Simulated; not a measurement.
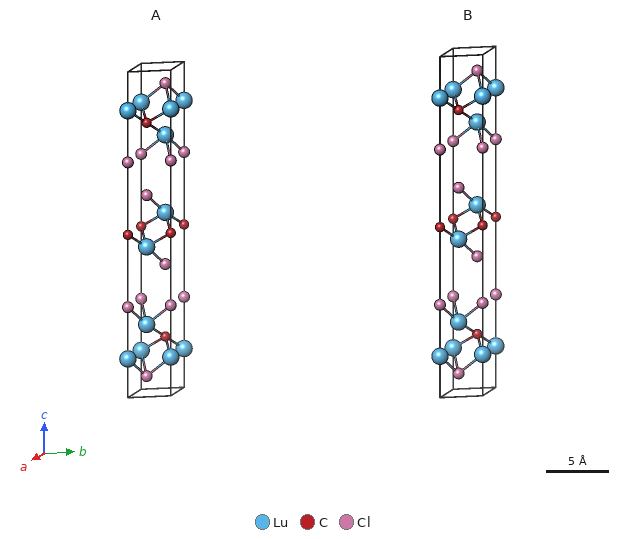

Two geometries of crystalline Lu2CCl2 (built on the database structure type), drawn at one scale. One is the start of a relaxation, the other its converged end. A ball-and-stick model of the conventional cell (3 times the calculation's cell), seen slightly off an axis. Lengths and directions refer to the drawn axes.

All numbers below come from an electronic-structure code, DFT, r2SCAN+rVV10, plane waves, PAW. Set-up: plane-wave cutoff 500 eV; k-point mesh 8 × 8 × 8; occupations fermi dirac; smearing width 0.03 eV; no spin polarisation; cell and atoms relaxed; force threshold 0.01 eV/Å; at most 120 steps.

**Which geometry has the lower energy?**

Structure A is the relaxed one. The largest moves relative to the cell, 0.15 Å, are those of Cl atoms. By element the largest moves are Cl 0.15 Å, Lu 0.06 Å. C stays in place. The drawn cell changes as follows: a = b 3.557 → 3.577 Å (+0.6 %), c 28.368 → 27.103 Å (−4.5 %); the volume changes by −3.4 %. Among the contacts that change: Lu–Lu 3.557 → 3.577 Å, Lu–Lu 3.290 → 3.304 Å, Cl–Lu 2.674 → 2.688 Å, C–Lu 2.423 → 2.435 Å. The space group stays R-3m (No. 166). The energy falls by 6.1 meV per atom in 4 accepted moves (6 points after the start). Largest force component: 0.2 eV/Å at the start, 0.0033 eV/Å at the end. The pressure goes from 1.24 to 0.01 GPa. The line search rejected the trial step at point 1 of the run, counted from 0. At 1 point the geometry stayed and the basis and grid were re-selected for the new cell (energy shift of 0.1 meV per atom at most each time).

Timing: the r2SCAN+rVV10 relaxation behind this (5 atoms in its input) took 80 s of wall time on 2 threads of Intel Xeon 6975P-C (Granite Rapids), with a peak memory of 0.96 GiB. Launch command: `dft run input.yaml --threads 2 --pin off --max-ram 2211MiB --backend cpu --events-out ev --progress --plain --runs-dir out`. The host was shared with other jobs. The program was a development build.
